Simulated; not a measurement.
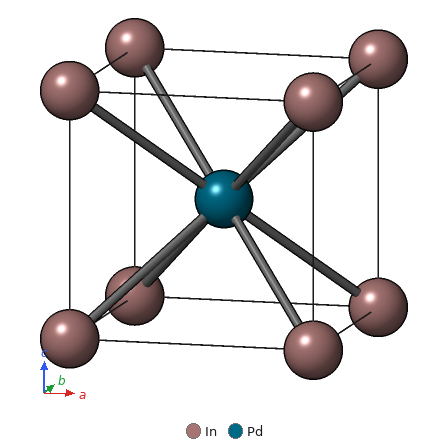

System: InPd, space group Pm-3m (No. 221). The picture shows the conventional cell.

Starting cell:
```yaml
crystal:
  lattice:
    - [3.27188, 0.00000, 0.00000]
    - [0.00000, 3.27188, 0.00000]
    - [0.00000, 0.00000, 3.27188]
  atoms:
    - { symbol: In, position: [0.00000, 0.00000, 0.00000] }
    - { symbol: Pd, position: [0.50000, 0.50000, 0.50000] }
```

How it was computed, with an electronic-structure code: plane-wave DFT, no spin polarisation; energies at scaled volumes of the given cell, shape and fractions fixed, counted from the fit's minimum, third-order Birch-Murnaghan fit. Level: PBEsol.

k mesh 8×8×8; occupations Fermi–Dirac; smearing width 0.05 eV; potentials built-in PAW; wave cutoff 420 eV; density cutoff 1680 eV.

Describe the result: the energy and pressure against volume. The volume takes the values 16.46, 16.81, 17.16, 17.51, 17.86, 18.21, 18.56 Å³/atom.

A third-order Birch–Murnaghan fit gives V0 = 17.12 Å³/atom, B0 = 138 GPa and B′ = 5.5. The energy is 11.71 meV/atom at volume 16.46 Å³/atom and 44.36 meV/atom at 18.56 Å³/atom; the lowest computed point is at volume 17.16 Å³/atom (0.06 meV/atom), in a single well. The pressure falls from 5.99 GPa at volume 16.46 Å³/atom to −8.97 GPa at 18.56 Å³/atom, and changes sign near 17.12 Å³/atom.

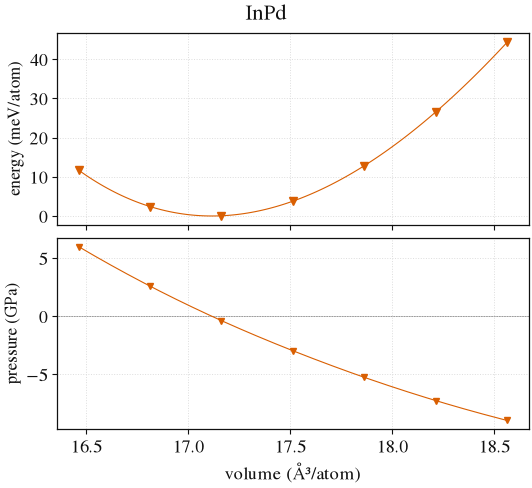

The PBEsol equation of state behind this (2 atoms in its input) needed 9.6 s (wall time) on 2 threads of Arm Neoverse N1. The host was shared with other jobs. The program was a development build.
